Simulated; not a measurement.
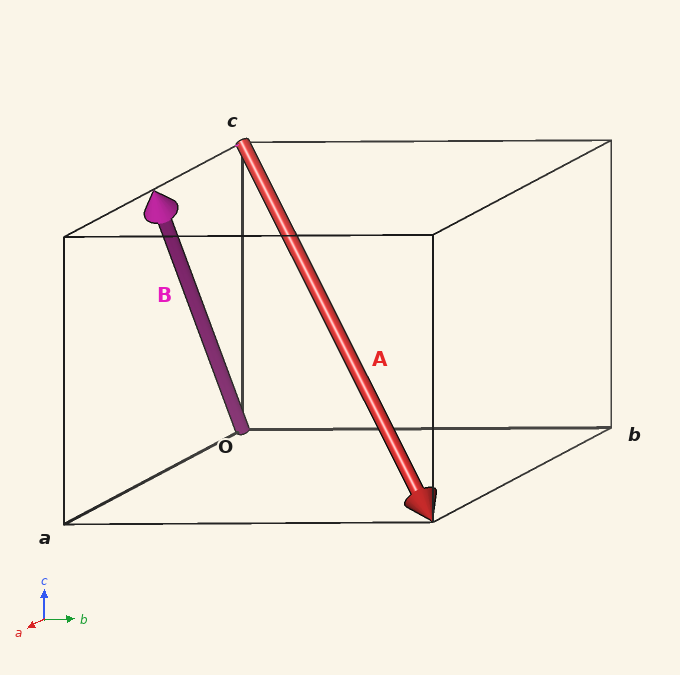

Each arrow starts at a corner of the unit cell and ends on its surface; where a tip isn't a corner, dashed lines run from it parallel to the axes. Crystal: K₂TiF₆, the geometry relaxed (final pressure about 3.6 GPa) with DFT, PAW plane waves, pbe+U. Symmetry computed with spglib at a tolerance of 0.002 Å; standard conventional cell.

a = 5.648 Å, b = 5.648 Å, c = 4.602 Å, α = 90.00°, β = 90.00°, γ = 120.00°.

Question: Index the directions.

Answer: Arrow A runs from (0, 0, 1) to (1, 1, 0), so [1 1 −1], in four indices [1 1 −2 −3]; Arrow B runs from (0, 0, 0) to (1/2, 0, 1), so [1 0 2], in four indices [2 −1 −1 6].

Question: How long is the vector ua + vb + wc in each case, and what angles do the directions make?

Answer: A 7.285 Å; B 10.798 Å. A–B: 109.6°.

Question: In P-3m1 (No. 164), how many directions are equivalent to A (Laue class -3m, both senses counted)?

Answer: 12.

Time and hardware: the run behind this (9 atoms in its input) took 28 s on 2 threads of AMD EPYC 9R45 (Zen 5). Command: `dft run input.yaml --threads 2 --pin off --max-ram 3584MiB --backend cpu --events-out ev --progress --plain --runs-dir out`. The host was shared with other jobs. The program was a development build.
